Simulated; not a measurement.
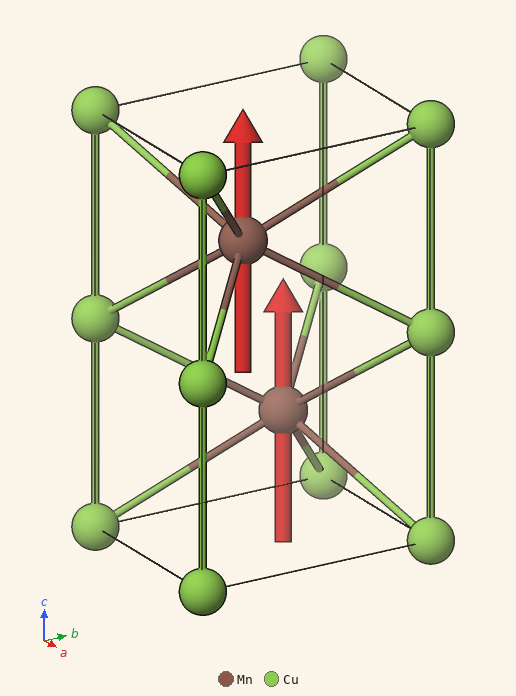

A ball-and-stick rendering, viewed slightly off an axis. The frame is the simulation cell; atoms at its boundary are shown with their periodic copies. Arrows are the site magnetic moments above 0.25 μB; longer means larger, and red and blue are up and down (without spin-orbit coupling the axis itself is arbitrary).

This is the state reached for MnCu. Results below were computed with DFT PBEsol, scalar-relativistic, plane waves, PAW; the settings were E_cut = 420 eV, Brillouin-zone sampling on a 12×12×10 mesh, Gaussian smearing of 0.1 eV, collinear spins.

### What do the arrows say about the order?

Ferromagnetic (within this cell). Site moments: 2 Mn +3.5 μB. The net spin moment of the whole cell is 7.9 μB, including what lies between the atoms and on sites without an arrow.

Starting structure: a structure as deposited in the Crystallography Open Database, with elements exchanged, so it need not be a known form of the compound. The geometry was optimised with DFT PBEsol, scalar-relativistic, plane waves, PAW.

Run time: the PBEsol cell relaxation behind this (4 atoms in its input) took 2.4 min on one thread of Arm Neoverse V2, with a peak memory of 0.7 GiB. Command: `dft run input.yaml --threads 1 --pin off --max-ram 2560MiB --backend cpu --events-out ev --progress --plain --runs-dir out`. The host was shared, so the time is rough. The program was a development build.
